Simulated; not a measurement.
**Mending a single-point calculation on Al**

System: Al (Immm, 1 atom in the cell).
Method of run 1: DFT, PBE, dispersion d3bj, plane waves, PAW, no spin polarisation.

The structure derives from an entry of the Crystallography Open Database. Some settings of this run were made unusual or wrong on purpose. Text and figures count atoms from 1; the logs count them from 0 in places.

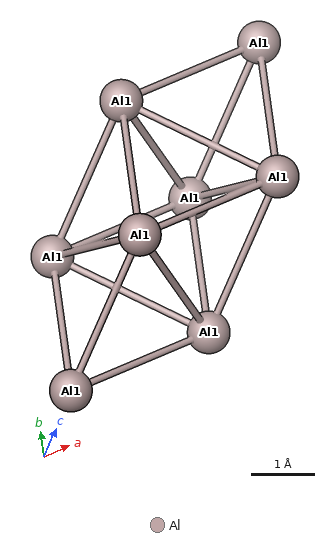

Fig. 1: The structure (ball-and-stick view of the reduced cell, seen at an oblique angle; atoms are numbered from 1 in the order of the input). Near neighbours in the crystal (not all of them lie inside the picture): Al has 12 Al at 2.77 to 2.86 Å.

**Input, run 1**
```yaml
crystal:
  lattice:
    - [0.0298704424, 1.9913628292, 1.9913628292]
    - [1.9913628292, 0.0298704424, 1.9913628292]
    - [2.0212332716, 2.0212332716, 0.0]
  atoms:
    - { symbol: Al, position: [0.0, 0.0, 0.0] }
basis:
  ecutwfc: 420
kpoints:
  mp_grid: { grid: [1, 1, 1] }
hamiltonian:
  xc: pbe
  dispersion: d3bj
scf:
  occupations: { method: gaussian, width: 0.15 }
  max_iter: 50
output:
  forces: true
  eigenvalues: true
  stress: true
```

Command:
```bash
dft run input.yaml --threads 1 --pin off --max-ram 2560MiB --backend cpu --events-out ev --progress --plain --runs-dir out
```

Hardware: 1 thread of AMD EPYC (Zen 5), 64 GiB of memory available, shared host.

**Output, shortened to warnings, some set-up lines, iterations and results (run 1)**
```
Basis set: ecut = 420 eV, 323 PW (Γ), exchange–correlation on 40×40×40 points (8 copies of the dense FFT grid, shifted against one another)
Symmetry: 8 space group operations
k-points: 1
Initial density: superposition of atomic densities (neutral atoms: chi_scale 0, normalization atom), corrected by the library's trained network
[...]
SCF iter   1: F=—  HF=-534.873228 eV  |F-HF|=—  |Δ(HF+E_count)|=         —  Δρ=6.44e-2  dr2=3.90e-1  ethr=1.77e-3  ⟨swp⟩=5.0  Hψ=48  notcnv=0
SCF iter   2: F=—  HF=-534.947744 eV  |F-HF|=—  |Δ(HF+E_count)|=   7.45e-2  Δρ=3.24e-2  dr2=9.67e-2  ethr=1.77e-3  ⟨swp⟩=2.0  Hψ=18  notcnv=0
SCF iter   3: F=—  HF=-534.993368 eV  |F-HF|=—  |Δ(HF+E_count)|=   4.56e-2  Δρ=8.88e-4  dr2=6.79e-5  ethr=1.77e-3  ⟨swp⟩=3.0  Hψ=11  notcnv=0
SCF iter   4: F=—  HF=-534.993473 eV  |F-HF|=—  |Δ(HF+E_count)|=   1.04e-4  Δρ=8.01e-5  dr2=6.25e-7  ethr=2.26e-6  ⟨swp⟩=2.0  Hψ=7  notcnv=0
SCF iter   5: F=-534.993477 eV  HF=-534.993477 eV  |F-HF|=1.18e-9  |Δ(HF+E_count)|=   4.23e-6  Δρ=3.07e-6  dr2=7.50e-10  ethr=2.08e-8  ⟨swp⟩=3.0  Hψ=9  notcnv=0
SCF iter   6: F=-534.993477 eV  HF=-534.993477 eV  |F-HF|=1.36e-12  |Δ(HF+E_count)|=   1.36e-9  Δρ=1.22e-7  dr2=1.15e-12  ethr=2.50e-11  ⟨swp⟩=3.0  Hψ=35  notcnv=0
SCF 1 converged in 6 iterations: F = -534.993477 eV  dr2 = 1.15e-12
SCF converged after 6 iterations
Free energy (F): -534.993477 eV
Harris-Foulkes:  -534.993477 eV  (|F-HF|=1.36e-12)
Internal energy: -534.908849 eV  (E = F + TS)
E sigma→0 (E₀):  -534.951163 eV
Entropy (-TS):   -0.084628 eV (-84.628 meV/atom)
Fermi energy:    20.489682 eV
--- Per-component energies (eV) ---
  E_band       = 14.575090
  E_kinetic    = 29.259616
  E_local      = 9.522758  (includes V_loc(G=0)·N_el)
  E_nonlocal   = 7.777251
  E_hartree    = 0.511816
  E_xc         = -41.423259
  E_vxc        = -30.882153  (∫ρ·V_xc dr)
  E_paw        = -465.611121  (= ΣΔE_a)
  E_vpaw       = -2.126014  (= ΣTr[D̂ρ^β])
  E_aug_tail   = -0.000000  (compensation charges beyond the density's cutoff)
  E_ewald      = -74.593729
  E_disp       = -0.352180  (pairwise vdW)
  E_smearing   = -0.084628  (= −TS)
  E_closure    = 0.000000  (closes the sum)
  Σ components = -534.993477   (vs F -534.993477, Δ=0.00e0)
--- Forces (eV/Å), atoms counted from 1 ---
  atom   1  Al     0.00000000     0.00000000     0.00000000
  max |Σ_I F_I| component: 0.00e0 eV/Å
--- Stress (GPa, compression-positive) ---
       14.232619     152.549491       0.000000
      152.549491      14.232619       0.000000
        0.000000       0.000000     -37.965558
  P = ⅓ Tr σ = -3.1668 GPa (-31.668 kbar)
```

Diagnose this run and give a change of the input that cures it.

Answer. The input was spoiled on purpose: one k-point for a small cell (`kpoints.mp_grid.grid`). One point cannot sample the zone of a small cell. The run converged all the same; its numbers are those of the faulty input and shouldn't be used.

A run of the same system that converges differs from this input as follows (lines with − go, lines with + come):
```diff
-  mp_grid: { grid: [1, 1, 1] }
+  mp_grid: { grid: [26, 26, 26] }
-  max_iter: 50
```

**Output, shortened to warnings, some set-up lines, iterations and results (run 2)**
```
Basis set: ecut = 420 eV, 323 PW (Γ), exchange–correlation on 40×40×40 points (8 copies of the dense FFT grid, shifted against one another)
Symmetry: 8 space group operations
k-points: 2471 of 17576
Initial density: superposition of atomic densities (neutral atoms: chi_scale 0, normalization atom), corrected by the library's trained network
[...]
SCF iter   1: F=—  HF=-537.847855 eV  |F-HF|=—  |Δ(HF+E_count)|=         —  Δρ=6.41e-4  dr2=4.00e-5  ethr=1.77e-3  ⟨swp⟩=4.7  Hψ=124450  notcnv=0
SCF iter   2: F=—  HF=-537.847878 eV  |F-HF|=—  |Δ(HF+E_count)|=   2.32e-5  Δρ=3.03e-4  dr2=7.34e-6  ethr=1.33e-6  ⟨swp⟩=1.8  Hψ=36845  notcnv=0  defer=1
SCF iter   3: F=-537.847887 eV  HF=-537.847886 eV  |F-HF|=7.60e-8  |Δ(HF+E_count)|=   8.57e-6  Δρ=2.53e-5  dr2=3.46e-8  ethr=2.45e-7  ⟨swp⟩=1.6  Hψ=15596  notcnv=0  defer=1
SCF iter   4: F=-537.847887 eV  HF=-537.847887 eV  |F-HF|=7.33e-10  |Δ(HF+E_count)|=   7.63e-8  Δρ=3.14e-6  dr2=7.61e-10  ethr=1.15e-9  ⟨swp⟩=1.7  Hψ=15874  notcnv=0  defer=1
SCF iter   5: F=-537.847887 eV  HF=-537.847887 eV  |F-HF|=1.36e-12  |Δ(HF+E_count)|=  7.57e-10  Δρ=1.94e-7  dr2=5.71e-12  ethr=2.54e-11  ⟨swp⟩=1.1  Hψ=14119  notcnv=0  defer=1
SCF iter   6: F=-537.847887 eV  HF=-537.847887 eV  |F-HF|=1.14e-13  |Δ(HF+E_count)|=  1.02e-12  Δρ=1.52e-8  dr2=3.52e-14  ethr=1.00e-12  ⟨swp⟩=2.0  Hψ=47336  notcnv=0
SCF 1 converged in 6 iterations: F = -537.847887 eV  dr2 = 3.52e-14
SCF converged after 6 iterations
Free energy (F): -537.847887 eV
Harris-Foulkes:  -537.847887 eV  (|F-HF|=1.14e-13)
Internal energy: -537.843711 eV  (E = F + TS)
E sigma→0 (E₀):  -537.845799 eV
Entropy (-TS):   -0.004175 eV (-4.175 meV/atom)
Fermi energy:    8.419971 eV
--- Per-component energies (eV) ---
  E_band       = 11.592382
  E_kinetic    = 23.457839
  E_local      = 10.565658  (includes V_loc(G=0)·N_el)
  E_nonlocal   = 10.405927
  E_hartree    = 0.115799
  E_xc         = -40.025583
  E_vxc        = -29.340302  (∫ρ·V_xc dr)
  E_paw        = -467.417441  (= ΣΔE_a)
  E_vpaw       = -3.728337  (= ΣTr[D̂ρ^β])
  E_aug_tail   = -0.000002  (compensation charges beyond the density's cutoff)
  E_ewald      = -74.593729
  E_disp       = -0.352180  (pairwise vdW)
  E_smearing   = -0.004175  (= −TS)
  E_closure    = 0.000000  (closes the sum)
  Σ components = -537.847887   (vs F -537.847887, Δ=0.00e0)
--- Forces (eV/Å), atoms counted from 1 ---
  atom   1  Al     0.00000000     0.00000000     0.00000000
  max |Σ_I F_I| component: 9.63e-35 eV/Å
--- Stress (GPa, compression-positive) ---
        0.160006      -1.418350       0.000000
       -1.418350       0.160006       0.000000
        0.000000       0.000000      -0.001224
  P = ⅓ Tr σ = 0.1063 GPa (1.063 kbar)
```

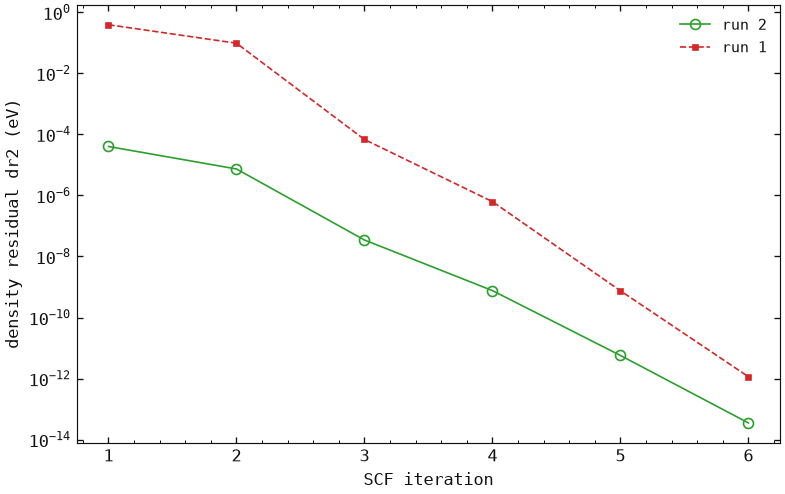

Fig. 2: Convergence of the two runs: density residual dr2 against the SCF iteration. Run 2 takes 6 iterations in all, and run 1 takes 6.

**The two runs side by side**

| quantity | run 1 | run 2 |
| --- | --- | --- |
| outcome | converged | converged |
| free energy per atom (eV) | −534.9935 | −537.8479 |
| energy per atom, smearing taken to zero (eV) | −534.9512 | −537.8458 |
| gap on the mesh (eV) | 0.00 | 0.00 |
| pressure (GPa) | −3.17 | 0.11 |
| largest force (eV/Å) | 0.000 | 0.000 |
| SCF iterations | 6 | 6 |
| irreducible k-points | 1 | 2471 |
| plane waves at Γ | 323 | 323 |

The free energy of run 2 is 2854.4 meV per atom lower, which comes mainly from the change of mesh; a solver setting shouldn't move a converged energy. The pressure goes from −3.17 to 0.11 GPa. The number of SCF iterations is the same. The irreducible k-points go from 1 to 2471.

Timing: of two timed runs behind this, the shorter took 0.11 s of wall time and the longer 5.4 s, on one thread of AMD EPYC 9R45 (Zen 5). For example: PBE+D3(BJ) single point, 5.4 s. The machines were shared, so the times are rough. The program was a development build.
